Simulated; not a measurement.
# Run report: CoPdO2, single-point calculation (part 1 of 3)

System: CoPdO2 (4 atoms in the cell).
Method: DFT PBE, scalar-relativistic, plane waves, PAW, spin-polarised.

The structure derives from an entry of the Crystallography Open Database. It belongs to a series of runs on one base structure; here: natural orbitals of the symmetric run, filled by rank.

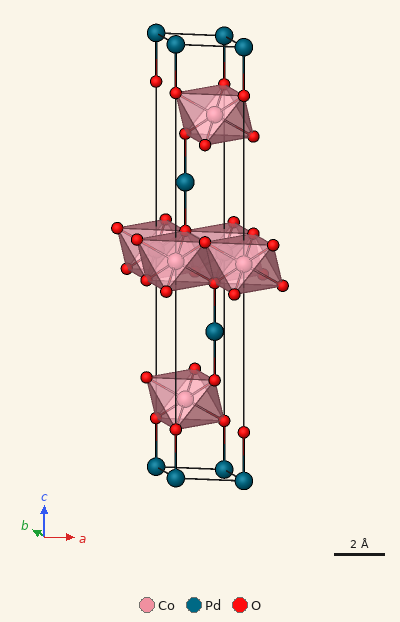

Fig. 1: The structure as given in the input (polyhedral view of the cell 3 times as large as that of the calculation, set on its symmetry axes, seen slightly off an axis; polyhedra are completed across the faces of the cell).

### Results in brief

```csv
quantity,value
outcome,converged
space group (tolerance 0.01 Å),R-3m (166)
electrons treated,47
free energy,−13232.2600 eV
Fermi energy,14.345 eV
gap on the k-point mesh,none (metallic)
net moment of the cell,0.14 μB
integrated absolute moment,0.14 μB
pressure,1.68 GPa
largest force (length of the vector),0.220 eV/Å
hardware,"2 threads of Arm Neoverse V1, 24 GiB of memory available, shared host"
wall time,51 s (CPU time 98 s)
peak memory,0.65 GiB
```

Warnings of the run: the typed occupations were not kept; the occupation matrices lower the symmetry.

### Input file
```yaml
crystal:
  lattice:
    - [1.42249981, 0.82128065, 5.96000126]
    - [-1.42249981, 0.82128065, 5.96000126]
    - [0.0, -1.6425613, 5.96000126]
  atoms:
    - { symbol: Co, position: [0.5, 0.5, 0.5], spin: 3.0 }
    - { symbol: Pd, position: [0.0, 0.0, 0.0], spin: 2.0 }
    - { symbol: O, position: [0.11215, 0.11215, 0.11215] }
    - { symbol: O, position: [0.88785, 0.88785, 0.88785] }
basis:
  ecutwfc: 420
  ecutrho_ratio: 4
kpoints:
  mp_grid: { grid: [8, 8, 8] }
hamiltonian:
  xc: pbe
  hubbard:
    sites:
      - { site: 0, l: d, u_eff: 0.0, starting_ns: [{ spin: up, occupation_matrix: s0up }, { spin: down, occupation_matrix: s0down }] }
      - { site: 1, l: d, u_eff: 0.0, starting_ns: [{ spin: up, occupation_matrix: s1up }, { spin: down, occupation_matrix: s1down }] }
    occupation_matrices:
      s0up:
        matrix:
          - [0.97, 0.0, 0.0, 0.0, 0.0]
          - [0.0, 0.97, 0.0, 0.0, 0.0]
          - [0.0, 0.0, 0.97, 0.0, 0.0]
          - [0.0, 0.0, 0.0, 0.97, 0.0]
          - [0.0, 0.0, 0.0, 0.0, 0.97]
      s0down:
        matrix:
          - [0.97, 0.0, 0.0, 0.0, 0.0]
          - [0.0, 0.33938, 0.0, 0.0, -0.44878]
          - [0.0, 0.0, 0.02, 0.0, 0.0]
          - [0.0, 0.0, 0.0, 0.02, 0.0]
          - [0.0, -0.44878, 0.0, 0.0, 0.65062]
      s1up:
        matrix:
          - [0.97, 0.0, 0.0, 0.0, 0.0]
          - [0.0, 0.97, 0.0, 0.0, 0.0]
          - [0.0, 0.0, 0.97, 0.0, 0.0]
          - [0.0, 0.0, 0.0, 0.97, 0.0]
          - [0.0, 0.0, 0.0, 0.0, 0.97]
      s1down:
        matrix:
          - [0.02, 0.0, 0.0, 0.0, 0.0]
          - [0.0, 0.97, 0.0, 0.0, 0.0]
          - [0.0, 0.0, 0.86971, 0.29192, 0.0]
          - [0.0, 0.0, 0.29192, 0.12029, 0.0]
          - [0.0, 0.0, 0.0, 0.0, 0.97]
    ns_hold: { iters: 10 }
scf:
  occupations: { method: gaussian, width: 0.05 }
  lower_state_search: "off"
  max_iter: 150
output:
  forces: true
  stress: true
  eigenvalues: true
  populations: true
  hubbard: { sites: [{ site: 0, l: d }, { site: 1, l: d }] }
  write_density: true
  write_potential: true
  elf: true
  volumetric_format: npy
magnetization:
  spin_polarized: true
```

Run as:
```bash
dft run input.yaml --threads 2 --pin off --max-ram 3072MiB --backend cpu --events-out ev --progress --plain --runs-dir out
```

### The program's output
```
Warning: crystal.symmetry: narrowed to the stabiliser of the occupation matrices — unitary ops 12 → 4; lowered by the specified shells (site 0, l: d), (site 1, l: d); largest admitted image defect 4.4e-16, smallest excluded 6.4e-1 — at a splitting's scale: the group the occupation matrices' own texture admits
basis.fft_grid_basis auto: the FFT boxes are laid along the combinations [[1, -1, 0], [0, 1, 0], [0, -1, 1]] of the cell's own vectors, 2.845, 6.182 and 2.845 Å long. The dense box has 20×45×20 points. Along the cell's own vectors, as sized, it would have 45×45×45, 5.06 times as many. Of the 12 symmetry operations that the crystal satisfies within crystal.symmetry.tolerance (time reversal apart; of a slab, those that keep its plane) the dense box along the cell's own vectors carries 12, and the one as laid loses 8 of those. basis.fft_grid_basis: typed keeps the cell's own vectors: state it where this run's energies or levels are differenced outside the engine with another run's, or held beside a run that keeps those vectors. Those combinations have planes normal to reciprocal vector 3, as the cell's own vectors have. Each planar average written beside output.write_density, output.write_potential has a row for each plane of the box: 20. The volumetric files lie along those combinations, not along the cell's own vectors: a cube or XSF file states them, and fields.json those of NumPy files.
Co: projections on atomic orbitals take those of the free atom [Ne] 3s2 3p6 3d7 4s2, of charge +0.00 (hamiltonian.pseudopotentials.projection_atoms); the dataset's partial waves leave at most 1.4e-6 of an orbital's norm unspanned inside its sphere
Pd: projections on atomic orbitals take those of the free atom [Ar 3d10] 4s2 4p6 4d10, of charge +0.00 (hamiltonian.pseudopotentials.projection_atoms); the dataset's partial waves leave at most 1.0e-5 of an orbital's norm unspanned inside its sphere
O: projections on atomic orbitals take those of the free atom [He] 2s2 2p4, of charge +0.00 (hamiltonian.pseudopotentials.projection_atoms); the dataset's partial waves leave at most 1.9e-8 of an orbital's norm unspanned inside its sphere
Engine: dft, aarch64-unknown-linux-gnu
Pseudopotentials: kind: paw
Pseudopotential: Co, paw, valence charge 17, recommended cutoff 420 eV (normal), Co.paw
Pseudopotential: Pd, paw, valence charge 18, recommended cutoff 420 eV (normal), Pd.paw
Pseudopotential: O, paw, valence charge 6, recommended cutoff 420 eV (normal), O.paw
Functional definition: PBE
  parameter kappa = 0.804
  parameter beta = 0.06672455060314922
  exchange = pbe_x(kappa = kappa, mu = beta*pi^2/3)
  correlation = pbe_c(beta = beta)
Crystal: 4 atoms, lattice volume = 41.777 Å³
Basis set: ecut = 420 eV, 829 PW (Γ), FFT grids on a1−a2, a2, −a2+a3, exchange–correlation on 40×90×40 points (8 copies of the dense FFT grid, shifted against one another)
Bands: 32, of which v1, the nominal top of the filled ones, is band 24 counted from 1 (23 counted from 0)
Symmetry: 4 space group operations
k-points: 150 of 512
Non-local potential: Co, projectors of the file, l = 0: 3, l = 1: 2, l = 2: 3, l = 3: 1
Non-local potential: Pd, projectors of the file, l = 0: 2, l = 1: 2, l = 2: 2, l = 3: 1
Non-local potential: O, projectors of the file, l = 0: 2, l = 1: 2, l = 2: 1
PAW form: soft (Blöchl's): semilocal exchange-correlation on the pseudo side does not see the compensation charge
PAW one-centre angular grid: Co, 590 points (default); XC on 64 Gauss nodes
PAW one-centre angular grid: Pd, 590 points (default); XC on 64 Gauss nodes
PAW one-centre angular grid: O, 110 points (default); XC on 64 Gauss nodes
Initial density: superposition of atomic densities (chi_scale 0.1, normalization cell, long waves kept (reshape's long-wave potential 0.32 eV rms))
Starting moments: Σ|m| = 5 μB on 2 of 4 sites
Initial wavefunctions: pseudopotential atomic-orbital guess
Functional: x = pbe(κ = 0.804, μ = 0.2195149727645171), c = pbe(β = 0.06672455060314922)
```
